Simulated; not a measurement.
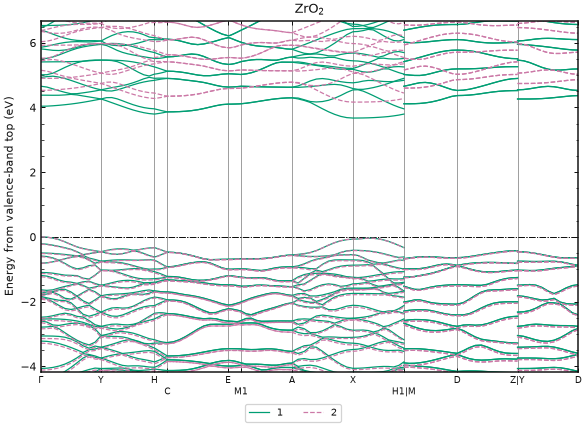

Band structures of monoclinic ZrO$_{2}$, space group P2_1/c (No. 14), 12 atoms in the cell (a = 5.15 Å, b = 5.20 Å, c = 5.32 Å, α = 90.00°, β = 99.16°, γ = 90.00°), by two methods on the same cell. Each is counted from its own valence-band top.

Q: Which curve is which? The methods: r2SCAN, PBE.

A: 1 is PBE; 2 is r2SCAN. PBE gives a gap of 3.67 eV along the path and r2SCAN gives a gap of 4.17 eV along the path.

Settings. PBE: built-in PAW, no spin polarisation, no spin-orbit coupling, 4×4×4 k mesh, 420 eV cutoff, Fermi-Dirac smearing of 0.05 eV. r2SCAN: built-in PAW, no spin polarisation, no spin-orbit coupling, 5×5×5 k mesh, 500 eV cutoff, Fermi-Dirac smearing of 0.05 eV.

In reduced coordinates of the cell that was run, Y is (0, 0, 0.5), H is (−0.434, 0, 0.571), C is (−0.5, 0, 0.5), E is (−0.5, 0.5, 0.5), M1 is (−0.566, 0.5, 0.429), A is (−0.5, 0.5, 0), X is (−0.5, 0, 0), H1 is (−0.566, 0, 0.429), M is (−0.434, 0.5, 0.571), D is (0, 0.5, 0.5) and Z is (0, 0.5, 0). The cell is at 5 GPa in PBE and 1 GPa in r2SCAN. LDA, GGA and most meta-GGA functionals understate gaps. r2SCAN: the PAW data sets were made with another functional.

Wall-clock times with 12 atoms in the input: PBE band structure, 38 s on 4 threads of Arm Neoverse N1; r2SCAN band structure, 51 s on 4 threads of Intel Xeon at 2.7 GHz. Each time covers all that its run computed. The hosts were shared with other jobs. The program was a development build.
